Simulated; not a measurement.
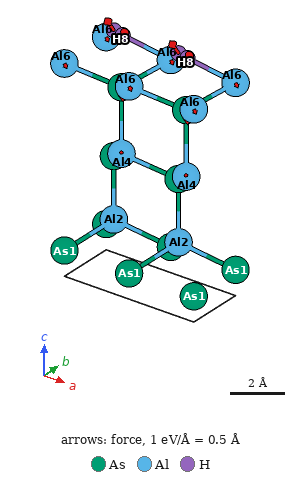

Starting geometry of a slab of composition Al3As3H2 (cut from the F-43m phase) with the computed forces as red arrows. Style: ball-and-stick. Shown: the 2 × 1 repeat of the cell, outlined in the plane, without the vacuum, slightly off an axis.

Case: H2 put at a hollow As-As-As site. The slab is the (1 1 1) face of AlAs with H2 on it. 3 atoms are held fixed.

Theory: DFT PBEsol, scalar-relativistic, plane waves, PAW.

The input:
```yaml
crystal:
  lattice:
    - [4.0125456551, 0.0, 0.0]
    - [-2.0062728276, 3.4749664712, 0.0]
    - [0.0, 0.0, 26.3715170685]
  atoms:
    - { symbol: As, position: [0.0, 0.0, 0.3223174449] }
    - { symbol: Al, position: [0.3333333333, 0.6666666667, 0.3533758573] }
    - { symbol: As, position: [0.3333333333, 0.6666666667, 0.4465510944] }
    - { symbol: Al, position: [0.6666666667, 0.3333333333, 0.4744244176] }
    - { symbol: As, position: [0.6666666667, 0.3333333333, 0.5721729255] }
    - { symbol: Al, position: [0.0, 0.0, 0.5976709973] }
    - { symbol: H, position: [0.3333333333, 0.6666666667, 0.6317987268] }
    - { symbol: H, position: [0.4968770153, 0.6264678055, 0.6317987268] }
basis:
  ecutwfc: 420
kpoints:
  mp_grid: { grid: [9, 9, 1] }
hamiltonian:
  xc: pbesol
scf:
  occupations: { method: gaussian, width: 0.05 }
output:
  forces: true
  eigenvalues: true
  write_density: true
  write_potential: true
  elf: true
  volumetric_format: npy
relax:
  adjacent_minimum: "off"
  f_tol: 0.03
  max_steps: 70
  constraints: [{ sites: [0, 1, 2] }]
efield:
  axis: 3
  dipole_correction: true
  ramp_width: 0.04
```

Launched with:
```bash
dft run input.yaml --threads 4 --pin off --max-ram 10240MiB --backend cpu --events-out ev --progress --plain --runs-dir out
```

Is this structure relaxed? If not, where do the atoms go?

Answer. It isn't relaxed: the largest force vector, on H7, is 1.79 eV/Å. The final displacements follow the starting forces only in part (cosine between the two patterns 0.39). The energy falls by 0.673 eV per cell of the calculation in 10 accepted moves (11 points after the start). The largest force component left free by the constraints goes from 1.6 to 0.016 eV/Å. 1 step only repeated the SCF at the same geometry. The atom that moves furthest is H8 (1.42 Å at 30° to the normal (+c side)). Largest moves by element: H 1.42 Å, Al 0.03 Å, As 0.02 Å. The cell doesn't change. Among the contacts that change: Al6–H8 2.026 → 2.726 Å, Al4–As5 2.578 → 2.547 Å, H7–H8 0.750 → 0.777 Å, As5–Al6 2.412 → 2.418 Å. Cost: 2.8 min on 4 threads of Intel(R) Xeon(R) Platinum 8259CL CPU @ 2.50GHz (Skylake/Cascade Lake), on a shared host, peak memory 1 GiB.

Limits of the set-up: the periodic images lie only 4.0 Å apart, so the values are limited by the cell's size.
